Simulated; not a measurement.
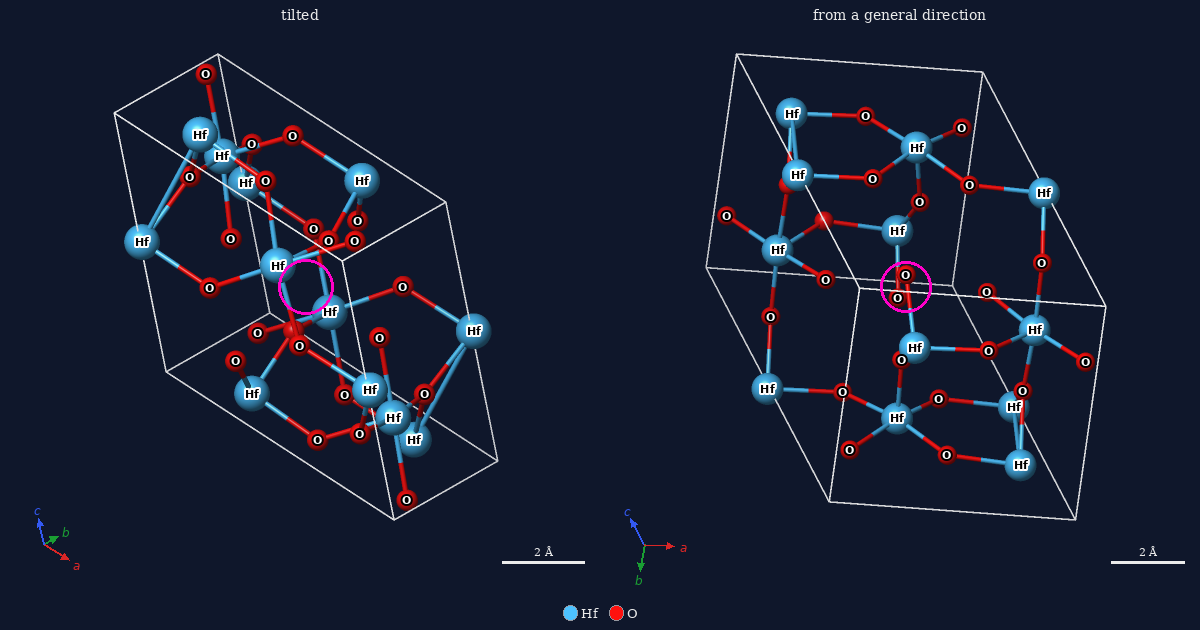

The figure gives a ball-and-stick picture of the atoms, viewed slightly off an axis and from a general direction. The lines enclose the supercell; boundary atoms appear with their images. The host is HfO2, in a cell of 24 sites, and the cell is neutral. A ring marks the defect's site.

> Identify the point defect.

A hafnium vacancy. Around the empty site lie four O at about 2.1 to 2.3 Å.

Run with an electronic-structure code, DFT PBEsol, scalar-relativistic, plane waves, PAW and these settings: plane waves up to 420 eV, Brillouin-zone sampling on a 2×2×2 mesh, Gaussian smearing of 0.01 eV, collinear spins.

> Does the calculation give a net moment?

Yes, a net moment of 4.0 μB per cell in this solution, though bands are partly filled on the k-mesh, so it needn't be a moment of the defect.

The atoms were relaxed in the host's cell with DFT PBEsol, scalar-relativistic, plane waves, PAW.

Time and hardware: the PBEsol relaxation behind this (23 atoms in its input) took 15 min of wall time on 4 threads of Arm Neoverse N1, with a peak memory of 1.6 GiB. The machine was shared with other jobs. The program was a development build.
